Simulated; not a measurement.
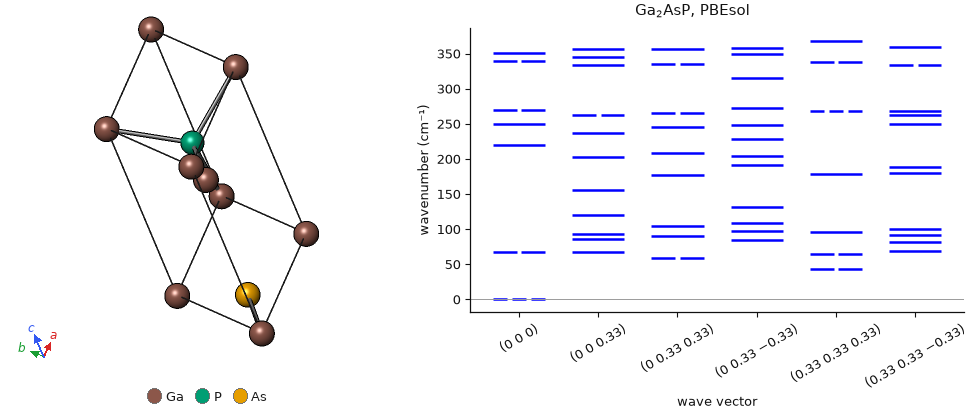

Plotted: phonon frequencies at several wave vectors (in fractions of the reciprocal vectors of the given cell) for Ga₂AsP, space group R3m (No. 160). Imaginary frequencies are drawn as negative. The cell is drawn beside the plot.

The given structure:
```
CELL_PARAMETERS angstrom
1.96102 1.13220 6.40922
-1.96102 1.13220 6.40922
0.00000 -2.26439 6.40922
ATOMIC_POSITIONS crystal
Ga 0.99751 0.99751 0.99751
Ga 0.50258 0.50258 0.50258
P 0.62511 0.62511 0.62511
As 0.12480 0.12480 0.12480
```

Method: harmonic phonon frequencies at the irreducible points of a q mesh with atoms at rest in the given cell, q in fractions of the reciprocal cell vectors, no long-range term at q = 0, imaginary frequencies are negative, the first points where there are many; plane waves with PAW datasets. Level: PBEsol, no spin polarisation.

wave cutoff 420 eV; k mesh 12×12×12; occupations fixed; pressure 0 GPa; phonon method linear response; q mesh 3×3×3.

> Are there unstable modes?

No frequency is imaginary, so the structure is stable to these displacements at the wave vectors computed.

> Where does the highest mode lie?

The highest mode among the wave vectors computed lies at 368.8 cm⁻¹, at (0.33 0.33 0.33) (at the zone centre itself the field of polar modes is left out).

Caveats: response not fully shown to be converged on the k mesh; phonon interpolation lacks quadrupole term.

The computed values:

```
              at  frequency (cm⁻¹)
         (0 0 0)               0.0
         (0 0 0)               0.0
         (0 0 0)               0.0
         (0 0 0)              67.6
         (0 0 0)              67.6
         (0 0 0)             219.5
         (0 0 0)             250.0
         (0 0 0)             270.3
         (0 0 0)             270.3
         (0 0 0)             339.5
         (0 0 0)             339.5
         (0 0 0)             350.6
      (0 0 0.33)              68.1
      (0 0 0.33)              86.7
      (0 0 0.33)              93.0
      (0 0 0.33)             119.6
      (0 0 0.33)             155.5
      (0 0 0.33)             202.3
      (0 0 0.33)             236.6
      (0 0 0.33)             262.9
      (0 0 0.33)             265.3
      (0 0 0.33)             333.9
      (0 0 0.33)             345.4
      (0 0 0.33)             357.3
   (0 0.33 0.33)              59.5
   (0 0.33 0.33)              62.9
   (0 0.33 0.33)              90.0
   (0 0.33 0.33)             104.8
   (0 0.33 0.33)             177.7
   (0 0.33 0.33)             209.2
   (0 0.33 0.33)             246.2
   (0 0.33 0.33)             265.0
   (0 0.33 0.33)             266.7
   (0 0.33 0.33)             335.2
   (0 0.33 0.33)             339.4
   (0 0.33 0.33)             356.4
  (0 0.33 -0.33)              84.4
  (0 0.33 -0.33)              98.1
  (0 0.33 -0.33)             108.4
  (0 0.33 -0.33)             132.3
  (0 0.33 -0.33)             192.1
  (0 0.33 -0.33)             204.5
  (0 0.33 -0.33)             227.9
  (0 0.33 -0.33)             247.8
  (0 0.33 -0.33)             272.8
  (0 0.33 -0.33)             315.9
  (0 0.33 -0.33)             349.1
  (0 0.33 -0.33)             358.7
(0.33 0.33 0.33)              43.1
(0.33 0.33 0.33)              43.1
(0.33 0.33 0.33)              64.8
(0.33 0.33 0.33)              64.8
(0.33 0.33 0.33)              96.8
(0.33 0.33 0.33)             179.4
(0.33 0.33 0.33)             268.7
(0.33 0.33 0.33)             268.7
(0.33 0.33 0.33)             271.1
(0.33 0.33 0.33)             338.3
(0.33 0.33 0.33)             338.3
(0.33 0.33 0.33)             368.8
```
(the first 60 of 72 rows)

Run time: the PBEsol phonon run behind this took 37 min (wall time) on 4 threads of AMD EPYC 9R45 (Zen 5), with a peak memory of 7.8 GiB. The command was `dft run input.yaml --threads 4 --pin off --max-ram 12288MiB --backend cpu --events-out ev --progress --plain --runs-dir out`. The host was shared, and the program was a development build.
